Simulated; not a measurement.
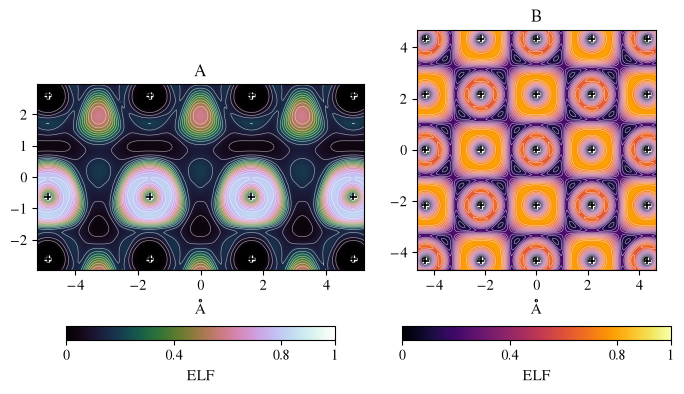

The electron localisation function of 2 systems, each on a plane through atoms (crosses mark nuclei in the plane).

Method: Kohn-Sham DFT of a periodic cell, LDA, built-in PAW.

System 1: ZnO, the (100) plane of the conventional cell. Space group P6₃mc; computed pressure about −7 GPa in this cell.

```
CELL_PARAMETERS angstrom
3.24931 0.00000 0.00000
-1.62465 2.81398 0.00000
0.00000 0.00000 5.20571
ATOMIC_POSITIONS crystal
Zn 0.66667 0.33333 0.00000
Zn 0.33333 0.66667 0.50000
O 0.33333 0.66667 0.87901
O 0.66667 0.33333 0.37901
```

System 2: TiC, the (010) plane of the conventional cell. Space group Fm-3m; a cell that goes back to a database of computed crystals (as listed there, or changed since), not necessarily the ambient phase; computed pressure about −13 GPa in this cell.

```
Ti C
1.0
     4.33144    0.00000    0.00000
     0.00000    4.33144    0.00000
     0.00000    0.00000    4.33144
Ti C
4 4
Direct
  0.00000 0.00000 0.00000
  0.50000 0.50000 0.00000
  0.50000 0.00000 0.50000
  0.00000 0.50000 0.50000
  0.50000 0.00000 0.00000
  0.00000 0.50000 0.00000
  0.00000 0.00000 0.50000
  0.50000 0.50000 0.50000
```

**Which map belongs to which system?**

Panel A is system 1, ZnO: the plane holds Zn and O. Zn–O (1.97 Å): the ELF peaks at about 0.85 in the valence shell of O, 0.6 Å from its nucleus, and is about 0.25 at the midpoint: no localised pair shows between them. Panel B is system 2, TiC: the plane holds Ti and C. Ti–C (2.17 Å): the ELF peaks at about 0.80 in the valence shell of C, 0.7 Å from its nucleus, and is about 0.30 at the midpoint.

Of two timed runs behind this (inputs of 2 to 4 atoms), the shorter took 1.1 s of wall time and the longer 11 s, on 2 threads of Arm Neoverse V1 or Arm Neoverse V2. Among them: LDA band structure, 11 s. Launch command: `dft run input.yaml --threads 2 --pin off --max-ram 5120MiB --backend cpu --events-out ev --progress --plain --runs-dir out`. The hosts were shared with other jobs. The program was a development build.
